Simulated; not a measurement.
Consider AlCu.

Input

```
crystal:
  lattice:
    - [6.0326693261, -2.0525, 0.0]
    - [6.0326693261, 2.0525, 0.0]
    - [-3.9605040429, 0.0, 5.6660371475]
  atoms:
    - { symbol: Al, position: [0.5, 0.5, 0.5] }
    - { symbol: Al, position: [0.155, 0.155, 0.853] }
    - { symbol: Al, position: [0.845, 0.845, 0.147] }
    - { symbol: Al, position: [0.382, 0.382, 0.777] }
    - { symbol: Al, position: [0.618, 0.618, 0.223] }
    - { symbol: Cu, position: [0.0, 0.0, 0.0] }
    - { symbol: Cu, position: [0.256, 0.256, 0.272] }
    - { symbol: Cu, position: [0.744, 0.744, 0.728] }
    - { symbol: Cu, position: [0.109, 0.109, 0.446] }
    - { symbol: Cu, position: [0.891, 0.891, 0.554] }
basis:
  ecutwfc: 500
kpoints:
  mp_grid: { grid: [10, 10, 10] }
hamiltonian:
  xc: r2scan
scf:
  occupations: { method: gaussian, width: 0.1 }
output:
  forces: true
  stress: true
  eigenvalues: true
  write_density: true
  write_potential: true
  elf: true
  volumetric_format: npy
```

Launched as:

```sh
dft run input.yaml --threads 2 --pin off --max-ram 5120MiB --backend cpu --events-out ev --progress --plain --runs-dir out
```

Below, planes, directions and counts refer to the conventional cell (a = 12.07 Å, b = 4.11 Å, c = 6.91 Å, α = 90.00°, β = 124.95°, γ = 90.00°).

Space group C2/m; not relaxed (largest force 0.7 eV/Å); computed pressure about −3 GPa in this cell; computed without spin polarisation.

Theory: DFT r2SCAN, scalar-relativistic, plane waves, PAW.

Predict the valence pseudo-density and electron localisation function between the atoms.

Al–Cu (2.58 Å): ρ at the midpoint is about 0.27 e/Å³; the ELF is about 0.45 at the midpoint.

Does the calculation make it a metal, or give it a gap?

It has no gap at the Fermi level in this calculation.

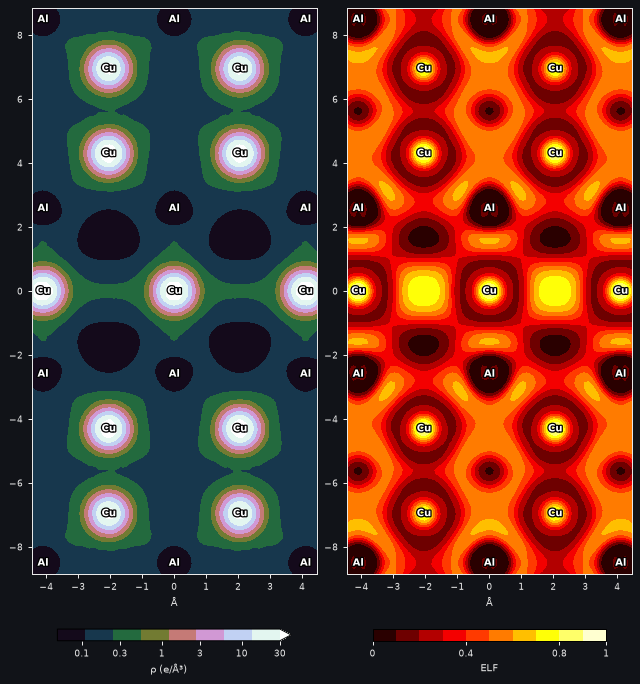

Computed valence pseudo-density and electron localisation function on the (101) plane of the conventional cell, in this order. Atoms just off the plane (Al, 0.6 Å away) can leave unmarked features too.

Core electrons are frozen (PAW), and the valence fields are smoothed inside the atomic spheres.

Run time: the r2SCAN single point behind this (10 atoms in its input) took 2.6 min on 2 threads of AMD EPYC 7R13 (Zen 3), with a peak memory of 2.4 GiB. The host was shared, so the time is rough. The program was a development build.
